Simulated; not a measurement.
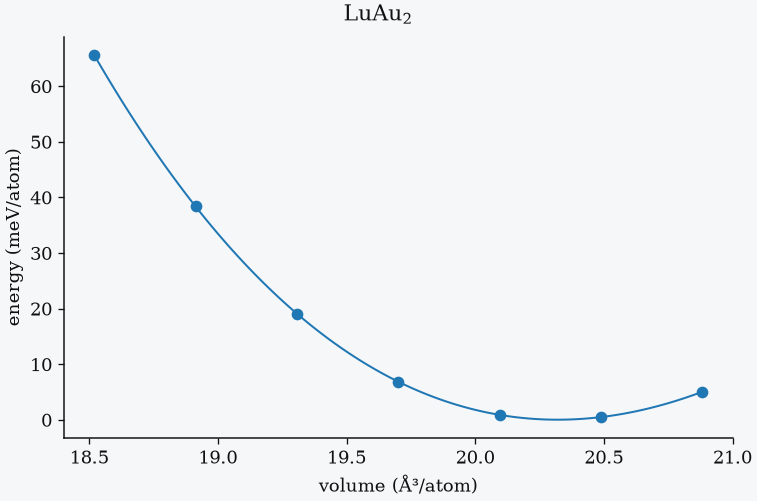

The picture above shows the energy against volume for LuAu₂, space group I4/mmm (No. 139).

Structure:
```cif
data_structure
_symmetry_space_group_name_H-M 'P 1'
_symmetry_Int_Tables_number 1
_cell_length_a 5.1414
_cell_length_b 5.1414
_cell_length_c 5.1414
_cell_angle_alpha 138.478
_cell_angle_beta 138.478
_cell_angle_gamma 60.172
_cell_volume 59.10
loop_
_atom_site_label
_atom_site_type_symbol
_atom_site_fract_x
_atom_site_fract_y
_atom_site_fract_z
_atom_site_occupancy
Au1 Au 0.33606 0.33606 0.00000 1
Au2 Au 0.66394 0.66394 0.00000 1
Lu1 Lu 0.00000 0.00000 0.00000 1
```

Calculation: plane-wave DFT, no spin polarisation; energies at scaled volumes of the given cell, shape and fractions fixed, counted from the fit's minimum, third-order Birch-Murnaghan fit. Level: PBE.

| setting | value |
| --- | --- |
| k mesh | 10×10×10 |
| occupations | Fermi–Dirac |
| smearing width | 0.05 eV |
| potentials | built-in PAW |
| wave cutoff | 420 eV |
| density cutoff | 1680 eV |

From this curve and the settings, what does the calculation give for the pressure at the same points?

The pressure falls from 12.82 GPa at volume 18.52 Å³/atom to −2.78 GPa at 20.88 Å³/atom, and changes sign near 20.33 Å³/atom.

```
volume (Å³/atom)  pressure (GPa)
           18.52           12.82
           18.91            9.40
           19.31            6.36
           19.70            3.65
           20.10            1.25
           20.49           -0.88
           20.88           -2.78
```

Keep in mind: spin-orbit coupling left out, heavy elements; the atomic fractions, and in a volume scan the shape, are frozen while scaling, which makes layered, chain and framework solids too stiff.

The PBE equation of state behind this (3 atoms in its input) took 48 s on 2 threads of Arm Neoverse V2. The host was shared, and the program was a development build.
